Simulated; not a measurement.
## What a change does: single-point calculation on CdO

System: CdO (Fm-3m, 2 atoms in the cell).
Method of run 1: DFT, r2SCAN, plane waves, PAW, no spin polarisation.

The structure derives from an entry of the Crystallography Open Database. Text and figures count atoms from 1; the logs count them from 0 in places.

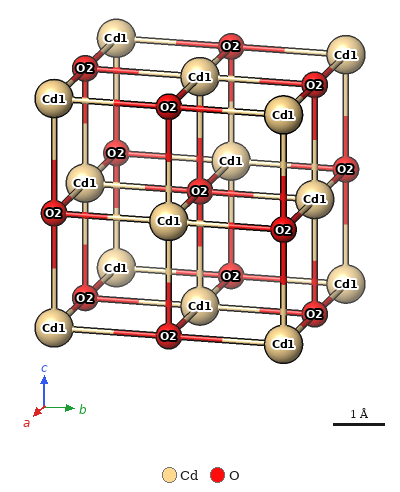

Figure 1. The structure as given in the input (ball-and-stick view of the cell 4 times as large as that of the calculation, set on its symmetry axes, seen slightly off an axis; atoms are numbered from 1 in the order of the input). Near neighbours in the crystal (not all of them lie inside the picture): Cd has 6 O at 2.34 Å; O has 6 Cd at 2.34 Å.

## The input, run 1
```yaml
crystal:
  lattice:
    - [0.0, 2.34361181, 2.34361181]
    - [2.34361181, 0.0, 2.34361181]
    - [2.34361181, 2.34361181, 0.0]
  atoms:
    - { symbol: Cd, position: [0.0, 0.0, 0.0] }
    - { symbol: O, position: [0.5, 0.5, 0.5] }
  symmetry: { tolerance: 0.0003 }
kpoints:
  mp_grid: { grid: [7, 7, 7], shift: [0, 0, 0] }
magnetization:
  spin_polarized: false
scf:
  occupations: { method: tetrahedron_uncorrected }
hamiltonian:
  pseudopotentials: { kind: paw }
  xc: r2scan
basis:
  ecutwfc: 500
output:
  forces: true
  stress: true
  eigenvalues: true
```

Launched with:
```bash
dft run input.yaml --threads 1 --pin off --max-ram 2560MiB --backend cpu --events-out ev --progress --plain --runs-dir out
```

Hardware: 1 thread of Intel Xeon @ 2.50GHz (Skylake/Cascade Lake), 12 GiB of memory available, shared host.

## Output, shortened to warnings, some set-up lines, iterations and results (run 1)
```
Basis set: ecut = 500 eV, 645 PW (Γ), exchange–correlation on 100×100×100 points (64 copies of the dense FFT grid, shifted against one another)
Symmetry: 48 space group operations
k-points: 20 of 343
Initial density: superposition of atomic densities (neutral atoms: chi_scale 0, normalization atom), corrected by the library's trained network
[...]
SCF iter   1: F=—  HF=-8836.655588 eV  |F-HF|=—  |Δ(HF+E_count)|=         —  Δρ=1.21e-2  dr2=3.38e-2  dr2_τ=5.71e-2  ethr=1.77e-3  ⟨swp⟩=5.0  Hψ=1573  notcnv=0
SCF iter   2: F=—  HF=-8836.675034 eV  |F-HF|=—  |Δ(HF+E_count)|=   1.94e-2  Δρ=7.73e-3  dr2=6.27e-3  dr2_τ=2.30e-3  ethr=1.30e-4  ⟨swp⟩=2.3  Hψ=767  notcnv=0
SCF iter   3: F=—  HF=-8836.674467 eV  |F-HF|=—  |Δ(HF+E_count)|=   5.67e-4  Δρ=3.16e-3  dr2=1.59e-3  dr2_τ=2.47e-4  ethr=2.41e-5  ⟨swp⟩=2.4  Hψ=602  notcnv=0
SCF iter   4: F=—  HF=-8836.674411 eV  |F-HF|=—  |Δ(HF+E_count)|=   5.58e-5  Δρ=1.43e-3  dr2=2.98e-4  dr2_τ=2.94e-5  ethr=6.12e-6  ⟨swp⟩=2.8  Hψ=569  notcnv=0
SCF iter   5: F=—  HF=-8836.674393 eV  |F-HF|=—  |Δ(HF+E_count)|=   1.89e-5  Δρ=3.30e-4  dr2=1.40e-5  dr2_τ=3.11e-6  ethr=1.15e-6  ⟨swp⟩=3.1  Hψ=669  notcnv=0
SCF iter   6: F=—  HF=-8836.674379 eV  |F-HF|=—  |Δ(HF+E_count)|=   1.31e-5  Δρ=7.57e-5  dr2=1.11e-6  dr2_τ=9.29e-8  ethr=5.37e-8  ⟨swp⟩=3.7  Hψ=688  notcnv=0
SCF iter   7: F=—  HF=-8836.674379 eV  |F-HF|=—  |Δ(HF+E_count)|=   2.19e-9  Δρ=2.00e-5  dr2=1.00e-7  dr2_τ=4.07e-9  ethr=4.26e-9  ⟨swp⟩=3.1  Hψ=665  notcnv=0
SCF iter   8: F=-8836.674379 eV  HF=-8836.674379 eV  |F-HF|=8.93e-10  |Δ(HF+E_count)|=   1.69e-8  Δρ=2.23e-6  dr2=1.27e-9  dr2_τ=3.79e-11  ethr=3.85e-10  ⟨swp⟩=4.0  Hψ=978  …
SCF 1 converged in 8 iterations: F = -8836.674379 eV  dr2 = 1.27e-9
SCF converged after 8 iterations
Free energy (F): -8836.674379 eV
Harris-Foulkes:  -8836.674379 eV  (|F-HF|=8.93e-10)
Internal energy: -8836.674379 eV  (E = F + TS)
E sigma→0 (E₀):  -8836.674379 eV
Fermi energy:    12.451888 eV
--- Per-component energies (eV) ---
  E_band       = -377.257542
  E_kinetic    = 682.126510
  E_local      = -3026.016362  (includes V_loc(G=0)·N_el)
  E_nonlocal   = 84.534193
  E_hartree    = 1405.483696
  E_xc         = -241.809307
  E_vxc        = -351.109451  (∫ρ·V_xc dr)
  E_paw        = -4268.095259  (= ΣΔE_a)
  E_vpaw       = -601.463430  (= ΣTr[D̂ρ^β])
  E_aug_tail   = 0.001030  (compensation charges beyond the density's cutoff)
  E_vtau       = 23.703525  (kinetic-family band-sum trace: ∫τ·v_τ [+ j·A + Jᵃ·Aᵃ] dr)
  E_ewald      = -3472.302169
  E_core_change = -0.596712  (= ΣΔE_core)
  E_smearing   = -0.000000  (= −TS)
  E_closure    = -0.000000  (closes the sum)
  Σ components = -8836.674379   (vs F -8836.674379, Δ=0.00e0)
--- Forces (eV/Å), atoms counted from 1 ---
  atom   1  Cd    -0.00000000     0.00000000    -0.00000000
  atom   2  O      0.00000000    -0.00000000     0.00000000
  max |Σ_I F_I| component: 9.40e-30 eV/Å
--- Stress (GPa, compression-positive) ---
        1.806952      -0.000000      -0.000000
       -0.000000       1.806952      -0.000000
        0.000000       0.000000       1.806952
  P = ⅓ Tr σ = 1.8070 GPa (18.070 kbar)
```

For run 2 the input was changed thus:
```diff
-  occupations: { method: tetrahedron_uncorrected }
+  occupations: { method: fermi_dirac, width: 0.1068 }
+  initial_density: { chi_scale: 0.3 }
```

What does this change do to the results?

The energy of run 2 (smearing taken to zero) is 0.19 meV per atom lower, which comes mainly from the change of smearing; a solver setting shouldn't move a converged energy. The SCF takes 9 iterations against 8. The two runs start from different initial densities, which also moves the count.

## Output, shortened to warnings, some set-up lines, iterations and results (run 2)
```
Basis set: ecut = 500 eV, 645 PW (Γ), exchange–correlation on 100×100×100 points (64 copies of the dense FFT grid, shifted against one another)
Symmetry: 48 space group operations
k-points: 20 of 343
Initial density: superposition of atomic densities (chi_scale 0.3, normalization cell, long waves kept (reshape's long-wave potential 0.00 eV rms))
[...]
SCF iter   1: F=—  HF=-8854.185326 eV  |F-HF|=—  |Δ(HF+E_count)|=         —  Δρ=4.78e-1  dr2=6.43e1  dr2_τ=1.75e0  ethr=3.10e-3  ⟨swp⟩=5.3  Hψ=1642  notcnv=0
SCF iter   2: F=—  HF=-8837.328120 eV  |F-HF|=—  |Δ(HF+E_count)|=    1.69e1  Δρ=1.05e-1  dr2=3.51e0  dr2_τ=1.06e0  ethr=3.10e-3  ⟨swp⟩=4.0  Hψ=1041  notcnv=0
SCF iter   3: F=—  HF=-8836.599662 eV  |F-HF|=—  |Δ(HF+E_count)|=   7.28e-1  Δρ=5.42e-2  dr2=2.41e-1  dr2_τ=3.93e-2  ethr=3.10e-3  ⟨swp⟩=3.0  Hψ=906  notcnv=0
SCF iter   4: F=—  HF=-8836.679406 eV  |F-HF|=—  |Δ(HF+E_count)|=   7.97e-2  Δρ=2.22e-2  dr2=8.71e-2  dr2_τ=1.08e-2  ethr=9.27e-4  ⟨swp⟩=2.0  Hψ=752  notcnv=0
SCF iter   5: F=—  HF=-8836.675902 eV  |F-HF|=—  |Δ(HF+E_count)|=   3.50e-3  Δρ=3.13e-3  dr2=1.88e-3  dr2_τ=5.07e-5  ethr=3.35e-4  ⟨swp⟩=2.0  Hψ=642  notcnv=0
SCF iter   6: F=—  HF=-8836.676364 eV  |F-HF|=—  |Δ(HF+E_count)|=   4.61e-4  Δρ=9.06e-4  dr2=1.17e-4  dr2_τ=1.90e-5  ethr=7.23e-6  ⟨swp⟩=2.0  Hψ=476  notcnv=0
SCF iter   7: F=—  HF=-8836.676356 eV  |F-HF|=—  |Δ(HF+E_count)|=   7.71e-6  Δρ=2.43e-4  dr2=1.14e-5  dr2_τ=2.91e-7  ethr=4.51e-7  ⟨swp⟩=2.2  Hψ=540  notcnv=0
SCF iter   8: F=—  HF=-8836.676347 eV  |F-HF|=—  |Δ(HF+E_count)|=   9.21e-6  Δρ=1.52e-5  dr2=4.31e-8  dr2_τ=8.77e-10  ethr=3.85e-10  ⟨swp⟩=3.1  Hψ=1469  notcnv=0
SCF iter   9: F=-8836.676347 eV  HF=-8836.676347 eV  |F-HF|=2.00e-11  |Δ(HF+E_count)|=   5.99e-9  Δρ=9.31e-7  dr2=1.26e-10  dr2_τ=8.30e-12  ethr=1.66e-10  ⟨swp⟩=1.6  Hψ=1049  …
SCF 1 converged in 9 iterations: F = -8836.676347 eV  dr2 = 1.26e-10
SCF converged after 9 iterations
Free energy (F): -8836.676347 eV
Harris-Foulkes:  -8836.676347 eV  (|F-HF|=2.00e-11)
Internal energy: -8836.673163 eV  (E = F + TS)
E sigma→0 (E₀):  -8836.674755 eV
Entropy (-TS):   -0.003184 eV (-1.592 meV/atom)
Fermi energy:    12.862374 eV
--- Per-component energies (eV) ---
  E_band       = -377.335159
  E_kinetic    = 682.113993
  E_local      = -3025.911153  (includes V_loc(G=0)·N_el)
  E_nonlocal   = 84.508183
  E_hartree    = 1405.392893
  E_xc         = -241.819376
  E_vxc        = -351.128211  (∫ρ·V_xc dr)
  E_paw        = -4268.059852  (= ΣΔE_a)
  E_vpaw       = -601.411387  (= ΣTr[D̂ρ^β])
  E_aug_tail   = 0.001029  (compensation charges beyond the density's cutoff)
  E_vtau       = 23.706557  (kinetic-family band-sum trace: ∫τ·v_τ [+ j·A + Jᵃ·Aᵃ] dr)
  E_ewald      = -3472.302169
  E_core_change = -0.596712  (= ΣΔE_core)
  E_smearing   = -0.003184  (= −TS)
  E_closure    = -0.000000  (closes the sum)
  Σ components = -8836.676347   (vs F -8836.676347, Δ=0.00e0)
--- Forces (eV/Å), atoms counted from 1 ---
  atom   1  Cd    -0.00000000     0.00000000     0.00000000
  atom   2  O      0.00000000    -0.00000000    -0.00000000
  max |Σ_I F_I| component: 8.35e-30 eV/Å
--- Stress (GPa, compression-positive) ---
        1.886071       0.000000      -0.000000
        0.000000       1.886071       0.000000
        0.000000       0.000000       1.886071
  P = ⅓ Tr σ = 1.8861 GPa (18.861 kbar)
```

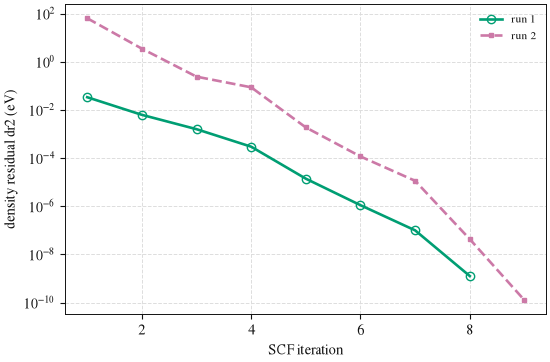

Figure 2. Convergence of the two runs: density residual dr2 against the SCF iteration. Run 1 takes 8 iterations in all, and run 2 takes 9.

## The two runs side by side

| quantity | run 1 | run 2 |
| --- | --- | --- |
| outcome | converged | converged |
| free energy per atom (eV) | −4418.3372 | −4418.3382 |
| energy per atom, smearing taken to zero (eV) | −4418.3372 | −4418.3374 |
| gap on the mesh (eV) | 0.19 | – |
| pressure (GPa) | 1.81 | 1.89 |
| largest force (eV/Å) | 0.000 | 0.000 |
| SCF iterations | 8 | 9 |
| irreducible k-points | 20 | 20 |
| plane waves at Γ | 645 | 645 |
| wall time (shared host) | 2.2 s | 2.4 s |
